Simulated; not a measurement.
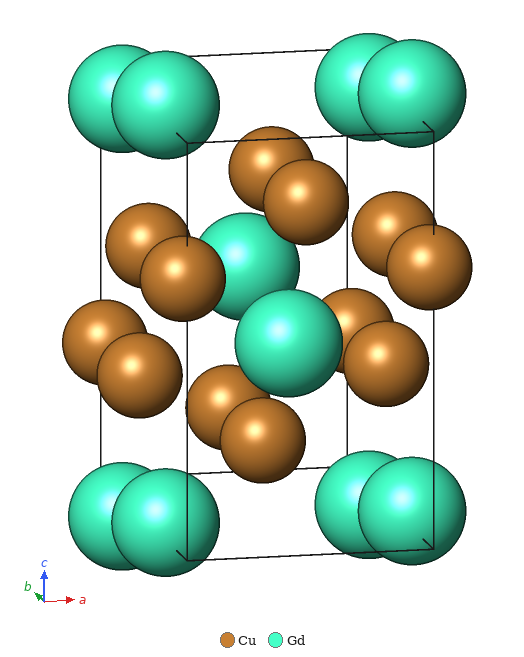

Spheres-only representation of a periodic structure, projected slightly off an axis. The conventional unit cell is outlined; an atom on or near a face, edge or corner is repeated at each equivalent position.

Cell constants: a = 4.352 Å, b = 6.900 Å, c = 7.366 Å, α = 90.00°, β = 90.00°, γ = 90.00°.

**What ratio of elements does the structure have?**

GdCu2. The cell holds 4 Gd, 8 Cu, counting shared atoms by their share.

**Give the crystal system and centring.**

Body-centred orthorhombic.

**Identify the space group.**

Imma (No. 74), with Cu on 8h and Gd on 4e.

Its origin is a structure listed in the Materials Project. The geometry was optimised with DFT PBE, scalar-relativistic, plane waves, PAW.

Time and hardware: the PBE cell relaxation behind this (6 atoms in its input) took 1.7 min (wall time) on 8 threads of Arm Neoverse V2, with a peak memory of 1.5 GiB. The host was shared, so the time is rough. The program was a development build.
